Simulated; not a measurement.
**TiO₂: band-structure calculation**

- system: TiO₂ (P4₂/mnm, 6 atoms in the cell)
- method: DFT, LDA, all-electron LAPW, scalar-relativistic, no spin polarisation

The structure derives from an entry of the Crystallography Open Database. It belongs to a series of runs on one base structure; here: volume scaled by 0.99. Figures and captions count atoms from 1; the log counts them from 0 in places.

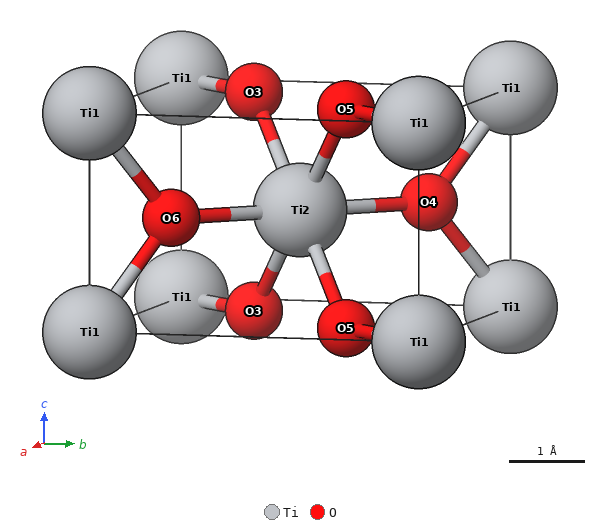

The input geometry (ball-and-stick view of the cell of the calculation, seen slightly off an axis; atoms are numbered from 1 in the order of the input). An atom can appear more than once, as a periodic image. Near neighbours in the periodic cell (some may lie outside the picture): Ti has 6 O at 1.94 to 1.98 Å; O has 3 Ti at 1.94 to 1.98 Å.

Input file:
```yaml
crystal:
  lattice:
    - [4.5786353367, 0.0, 0.0]
    - [0.0, 4.5786353367, 0.0]
    - [0.0, 0.0, 2.949103605]
  atoms:
    - { symbol: Ti, position: [0.0, 0.0, 0.0] }
    - { symbol: Ti, position: [0.5, 0.5, 0.5] }
    - { symbol: O, position: [0.306, 0.306, 0.0] }
    - { symbol: O, position: [0.194, 0.806, 0.5] }
    - { symbol: O, position: [0.694, 0.694, 0.0] }
    - { symbol: O, position: [0.806, 0.194, 0.5] }
kpoints:
  mp_grid: { grid: [7, 7, 10] }
  band_path:
    path:
      - [0.0, 0.0, 0.0]
      - [0.0, 0.5, 0.0]
      - [0.5, 0.5, 0.0]
      - [0.0, 0.0, 0.0]
      - [0.0, 0.0, 0.5]
      - [0.0, 0.5, 0.5]
      - [0.5, 0.5, 0.5]
      - [0.0, 0.0, 0.5]
      - [0.0, 0.5, 0.0]
    npoints: 5
scf:
  occupations: { method: fermi_dirac, width: 0.05 }
hamiltonian:
  xc: lda
  pseudopotentials: { kind: all_electron, lapw: { basis_error: 0.0005 } }
output:
  forces: true
  stress: true
  eigenvalues: true
```

Launched with:
```bash
dft run input.yaml --threads 2 --pin off --max-ram 8192MiB --backend cpu --events-out ev --progress --plain --runs-dir out
```

Log:
```
LAPW: plane waves up to 10.840 Å⁻¹, error target 5.0e-4 eV per atom; small_component_spin mean_spin; O in spheres of 0.902 Å, 8 of its electrons in bands, Dirac shells []; Ti in spheres of 1.035 Å, 20 of its electrons in bands, Dirac shells [] (how accurate: hamiltonian.pseudopotentials.lapw.basis_error, Limitations)
Engine: dft, aarch64-unknown-linux-gnu
Pseudopotentials: kind: all_electron
Pseudopotential: Ti, LAPW, valence charge 20, lapw/all_electron/scalar/gaussian/Ti, Koelling and Harmon's equation, gaussian nucleus
Pseudopotential: O, LAPW, valence charge 8, lapw/all_electron/scalar/gaussian/O, Koelling and Harmon's equation, gaussian nucleus
Functional definition: SPW92
  exchange = slater_x
  correlation = pw_c
Crystal: 6 atoms, lattice volume = 61.825 Å³
Basis set: ecut = 447.68990284711566 eV, 1315 PW (Γ), exchange–correlation at level 2
Bands: 44, of which v1, the nominal top of the filled ones, is band 36 counted from 1 (35 counted from 0)
Symmetry: 16 space group operations
Space group: P42/mnm (ITA 136), of the structure as read, at distance tolerance 4.0e-5 Å
k-points: 60 of 490
Non-local potential: Ti, projectors of the file, none
Non-local potential: O, projectors of the file, none
Initial density: superposition of atomic densities (chi_scale 0.1, normalization cell, long waves kept (reshape's long-wave potential 0.00 eV rms))
Initial wavefunctions: plane waves of lowest kinetic energy (no species holds an atomic orbital)
Functional: x = slater, c = lda
iter 1 solved again at ethr=2.62e-2 eV; its pass at ethr=1.00e-1 eV (dr2=1.89e1 eV) is discarded
SCF iter   1: F=—  HF=-54531.162748 eV  |F-HF|=—  |Δ(HF+E_count)|=         —  Δρ=1.70e-1  dr2=1.89e1  ethr=2.62e-2  ⟨swp⟩=2.0  Hψ=17130  notcnv=0
preconditioner: auto → Resta (q_TF=auto, 2.798 Å⁻¹)  ε∞=3.6  [insulator: Δε(μ)=5.989 eV  Ē_g=19.538 eV  σ=0.050 eV  W_gap=1.00  n_scr=22 (ndim 8)  ℏωp=31.3 eV  f_vac=0.000  D(μ)=0.00/eV (n_scr^D=0)  ε∞_Penn≈3.6]
SCF iter   2: F=—  HF=-54525.811473 eV  |F-HF|=—  |Δ(HF+E_count)|=    5.35e0  Δρ=1.23e-1  dr2=1.09e1  ethr=2.62e-2  ⟨swp⟩=3.0  Hψ=8440  notcnv=0
preconditioner: auto → Kerker (q_TF=auto, 2.798 Å⁻¹)  [metal: Δε(μ)=0.049 eV  Ē_g=8.626 eV  σ=0.050 eV  W_gap=0.24  n_scr=22 (ndim 8)  ℏωp=26.7 eV  f_vac=0.011 (ignored in choosing the arm: the first look at the density read no void)  D(μ)=1.01/eV (n_scr^D=4)]
SCF iter   3: F=—  HF=-54522.684330 eV  |F-HF|=—  |Δ(HF+E_count)|=    3.13e0  Δρ=6.51e-2  dr2=2.86e0  ethr=1.51e-2  ⟨swp⟩=2.9  Hψ=8009  notcnv=0
SCF iter   4: F=—  HF=-54521.914231 eV  |F-HF|=—  |Δ(HF+E_count)|=   7.70e-1  Δρ=2.15e-2  dr2=2.99e-1  ethr=3.97e-3  ⟨swp⟩=2.0  Hψ=8582  notcnv=0
SCF iter   5: F=—  HF=-54521.968730 eV  |F-HF|=—  |Δ(HF+E_count)|=         —  Δρ=1.84e-2  dr2=2.56e-1  ethr=4.15e-4  ⟨swp⟩=2.0  Hψ=8582  notcnv=0
the basis was enlarged: its passes take 359.0 KiB over the memory plan, 2 of 2 planned eigensolver slots
iter 6 solved again at ethr=3.14e-5 eV; its pass at ethr=3.56e-4 eV (dr2=2.26e-2 eV) is discarded
SCF iter   6: F=—  HF=-54521.874145 eV  |F-HF|=—  |Δ(HF+E_count)|=   9.46e-2  Δρ=5.15e-3  dr2=2.26e-2  ethr=3.14e-5  ⟨swp⟩=2.0  Hψ=13770  notcnv=0
SCF iter   7: F=—  HF=-54521.867868 eV  |F-HF|=—  |Δ(HF+E_count)|=   6.28e-3  Δρ=2.07e-3  dr2=4.22e-3  ethr=3.14e-5  ⟨swp⟩=2.0  Hψ=8100  notcnv=0
SCF iter   8: F=—  HF=-54521.866956 eV  |F-HF|=—  |Δ(HF+E_count)|=   9.12e-4  Δρ=1.11e-3  dr2=1.14e-3  ethr=5.86e-6  ⟨swp⟩=2.0  Hψ=8100  notcnv=0
SCF iter   9: F=—  HF=-54521.866682 eV  |F-HF|=—  |Δ(HF+E_count)|=   2.74e-4  Δρ=4.86e-4  dr2=1.97e-4  ethr=1.58e-6  ⟨swp⟩=2.0  Hψ=8104  notcnv=0
SCF iter  10: F=—  HF=-54521.866615 eV  |F-HF|=—  |Δ(HF+E_count)|=   6.72e-5  Δρ=4.92e-5  dr2=1.87e-6  ethr=2.74e-7  ⟨swp⟩=2.0  Hψ=8111  notcnv=0
SCF iter  11: F=—  HF=-54521.866615 eV  |F-HF|=—  |Δ(HF+E_count)|=   5.31e-7  Δρ=1.18e-5  dr2=7.44e-8  ethr=2.60e-9  ⟨swp⟩=2.0  Hψ=8100  notcnv=0
SCF iter  12: F=-54521.866615 eV  HF=-54521.866615 eV  |F-HF|=2.80e-9  |Δ(HF+E_count)|=   3.21e-8  Δρ=2.93e-6  dr2=5.07e-9  ethr=1.03e-10  ⟨swp⟩=2.9  Hψ=8234  notcnv=0
SCF 1 converged in 12 iterations: F = -54521.866615 eV  dr2 = 5.07e-9
```

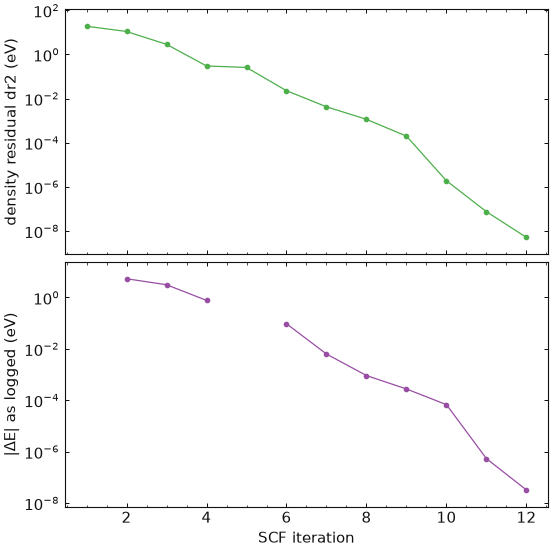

Convergence of the self-consistent field: density residual dr2 and size of the energy change against the SCF iteration. The residual falls at every step.

```
NSCF: frozen V_eff on 41 k-points
SCF converged after 12 iterations
Free energy (F): -54521.866615 eV
Harris-Foulkes:  -54521.866615 eV  (|F-HF|=2.80e-9)
Internal energy: -54521.866615 eV  (E = F + TS)
E sigma→0 (E₀):  -54521.866615 eV
Fermi energy:    10.068628 eV
--- Per-component energies (eV) ---
  E_band       = -11542.911533
  E_kinetic    = 54909.796963
  E_xc         = -3074.492508
  E_electrostatic = -106357.171070  (all electrons and nuclei)
  E_smearing   = -0.000000  (= −TS)
  E_closure    = 0.000000  (closes the sum)
  E_atoms      = -54464.972173  (free atoms, spherical and without spin; not in F)
  Σ components = -54521.866615   (vs F -54521.866615, Δ=0.00e0)
  Basis errors (estimates in eV, not in F): energy 2.1e-4 per atom: plane waves 1.8e-4 (1.1e-4 summed), levels above the bands 2.9e-47, relativity 1.1e-8, radial functions 2.3e-5, core shells 2.7e-13; eigenvalues (radial functions only) 1.2e-6; not estimated: angular momenta, meshes, grids; target (lapw.basis_error) 5.0e-4; muffin-tin radii O 0.902 Å, Ti 1.035 Å
--- Forces (eV/Å), atoms counted from 1 ---
  atom   1  Ti     0.00000000     0.00000000     0.00000000
  atom   2  Ti    -0.00000000     0.00000000    -0.00000000
  atom   3  O     -0.10811552    -0.10811552    -0.00000000
  atom   4  O      0.10811552    -0.10811552    -0.00000000
  atom   5  O      0.10811552     0.10811552     0.00000000
  atom   6  O     -0.10811552     0.10811552     0.00000000
  max |Σ_I F_I| component: 2.96e-31 eV/Å
--- Stress (GPa, compression-positive) ---
       -4.498671       0.000000       0.000000
        0.000000      -4.498671       0.000000
        0.000000       0.000000      -7.032734
  P = ⅓ Tr σ = -5.3434 GPa (-53.434 kbar)
--- Band table (eV; the first three rows and the last of 60) ---
  k-point 0: bands = ["-520.6416", "-520.6416", "-491.3163", "-491.3163", "-491.3163", "-491.3163", "-429.0471", "-429.0471", "-429.0454", "-429.0454", "-429.0443", "-429.0443", "-47.0170", "-46.9976", "-23.6733", "-23.6733", "-23.4931", "-23.4931", "-23.4605", "-23.4231", "-8.8096", "-7.5795", "-6.7583", "-6.7583", "3.2917", "3.7180", "4.0974", "5.2660", "5.2660", "6.5825", "6.5825", "7.1858", "8.4831", "8.7378", "8.7378", "9.1627", "11.0338", "11.3563", "11.5931", "11.6692", "11.6692", "13.6840", "13.8273", "15.9939"]
  k-point 1: bands = ["-520.6416", "-520.6416", "-491.3163", "-491.3163", "-491.3163", "-491.3163", "-429.0471", "-429.0471", "-429.0454", "-429.0454", "-429.0443", "-429.0443", "-47.0122", "-46.9938", "-23.6610", "-23.6610", "-23.5083", "-23.4909", "-23.4909", "-23.4735", "-8.6964", "-7.5121", "-6.8143", "-6.8143", "3.4429", "3.8352", "4.2154", "5.1471", "5.1471", "6.7989", "6.7989", "6.8671", "8.0430", "8.5277", "8.5277", "9.1188", "11.3018", "11.4602", "11.5144", "11.8108", "11.8108", "13.7419", "13.8379", "15.8259"]
  k-point 2: bands = ["-520.6416", "-520.6416", "-491.3163", "-491.3163", "-491.3163", "-491.3163", "-429.0471", "-429.0471", "-429.0454", "-429.0454", "-429.0443", "-429.0443", "-46.9995", "-46.9838", "-23.6314", "-23.6281", "-23.6281", "-23.6033", "-23.4861", "-23.4861", "-8.3873", "-7.3458", "-6.9602", "-6.9602", "3.8568", "4.1460", "4.5636", "5.0044", "5.0044", "6.1574", "7.1404", "7.1942", "7.1942", "8.0042", "8.0042", "8.9099", "11.3869", "11.6516", "11.7926", "12.1488", "12.1488", "13.4939", "14.1941", "15.5329"]
  k-point 59: bands = ["-520.6416", "-520.6416", "-491.3163", "-491.3163", "-491.3163", "-491.3163", "-429.0471", "-429.0471", "-429.0454", "-429.0454", "-429.0443", "-429.0443", "-46.9618", "-46.9618", "-23.9370", "-23.9353", "-23.5169", "-23.5146", "-23.5012", "-23.5009", "-7.5007", "-7.4326", "-7.1088", "-7.0372", "4.1603", "4.3485", "4.5706", "4.7188", "5.5468", "5.6861", "6.4553", "6.4772", "7.8125", "7.8590", "8.4109", "8.4772", "11.5275", "11.7566", "12.3838", "12.3900", "12.4195", "12.6429", "14.8160", "15.1962"]
```

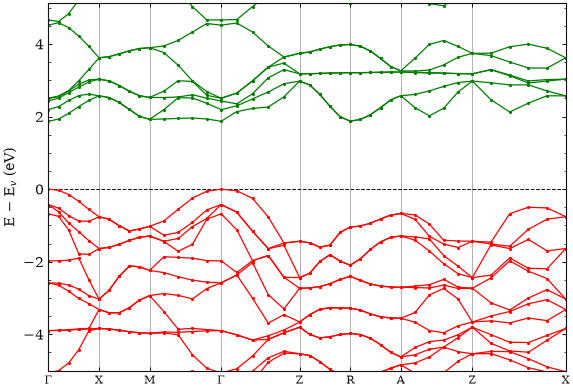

Band structure along Γ–X–M–Γ–Z–R–A–Z–X, with energies from the valence-band top. There is a gap of 1.87 eV on this path, direct, at Γ.

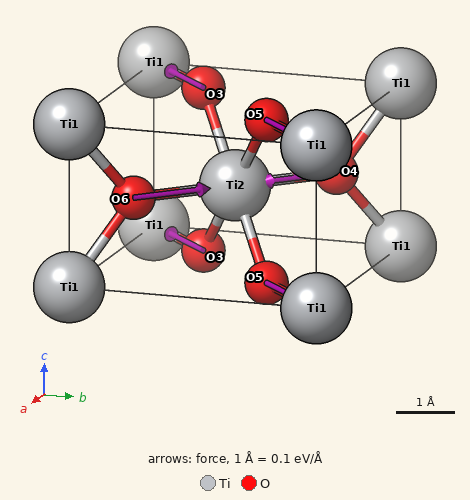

Forces on the atoms as pink arrows (ball-and-stick view of the cell of the calculation, seen slightly off an axis; atoms are numbered from 1 in the order of the input). The largest act on all 4 O atoms (0.15 eV/Å). The geometry is not a stationary point of this energy.

Results in brief:

- outcome: converged
- space group (tolerance 0.01 Å): P4₂/mnm (136)
- electrons in bands: 72
- free energy: −54521.8666 eV
- Fermi energy: 10.069 eV
- gap on the k-point mesh: 1.87 eV
- pressure: −5.34 GPa
- largest force (length of the vector): 0.153 eV/Å
- hardware: 2 threads of Arm Neoverse V2, 24 GiB of memory available, shared host
- wall time: 64 s (CPU time 2.1 min)
- peak memory: 0.8 GiB

The cell is under a tension of 5.3 GPa at this level, so it is not at its volume of zero pressure.
